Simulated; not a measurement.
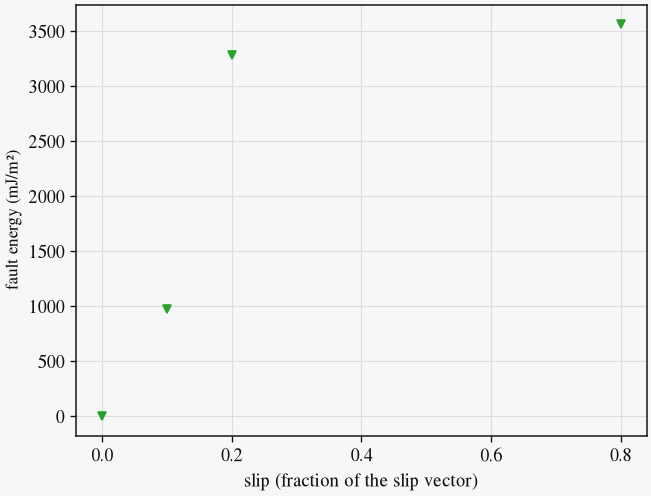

The figure shows the fault energy against slip for CoGe, space group C2/m (No. 12).

Structure:
```xyz
16
Lattice="0.8013 0.0000 -4.7974 0.0000 3.7134 0.0000 11.5189 0.0000 -0.0120" Properties=species:S:1:pos:R:3 pbc="T T T"
Co    6.9617    0.0000   -4.8039
Co    1.2022    1.8567   -4.7978
Co    6.5610    0.0000   -2.4052
Co    0.8015    1.8567   -2.3991
Co    4.1506    0.0000   -1.5729
Co    9.9101    1.8567   -1.5789
Co    8.9714    0.0000   -3.2374
Co    3.2119    1.8567   -3.2314
Ge    4.7044    0.0000   -3.9330
Ge   10.4638    1.8567   -3.9391
Ge    8.4176    0.0000   -0.8773
Ge    2.6582    1.8567   -0.8713
Ge    1.7780    0.0000   -3.4485
Ge    7.5375    1.8567   -3.4545
Ge   11.3440    0.0000   -1.3618
Ge    5.5845    1.8567   -1.3558
```

Method: rigid slide of a crystal across a plane by tilting cell vector c, one fault a cell, unrelaxed, by plane-wave density functional theory with PAW datasets, free energies less that of the undisturbed cell; scalar-relativistic. Level: PBEsol, no spin polarisation.

wave cutoff 420 eV; k mesh 8×10×4; occupations Gaussian; smearing width 0.15 eV; k shift (0, 0, 0) (mesh steps); start relaxed; height of the cut 0 (fraction of cell vector c); slip vector (1, 0) (multiples of cell vectors a and b).

The points at slip 0.4 and 0.6 are left out of the plot. What values does the calculation give there?

| slip (fraction of the slip vector) | fault energy (mJ/m²) |
| --- | --- |
| 0.4 | 8728.6 |
| 0.6 | 9414.6 |

Caveats: atoms far too close at some points of the scan; no spin polarisation, a magnetic state may lie lower.

Cost: 6 of the runs behind this (PBEsol single point; inputs of 16 atoms) took 60 s to 2.1 min of wall time each (median 89 s), on 2 threads of Intel Xeon 6975P-C (Granite Rapids). Launch command: `dft run input.yaml --threads 2 --pin off --max-ram 5120MiB --backend cpu --events-out ev --progress --plain --runs-dir out`. The hosts were shared, so the times are rough. The program was a development build.
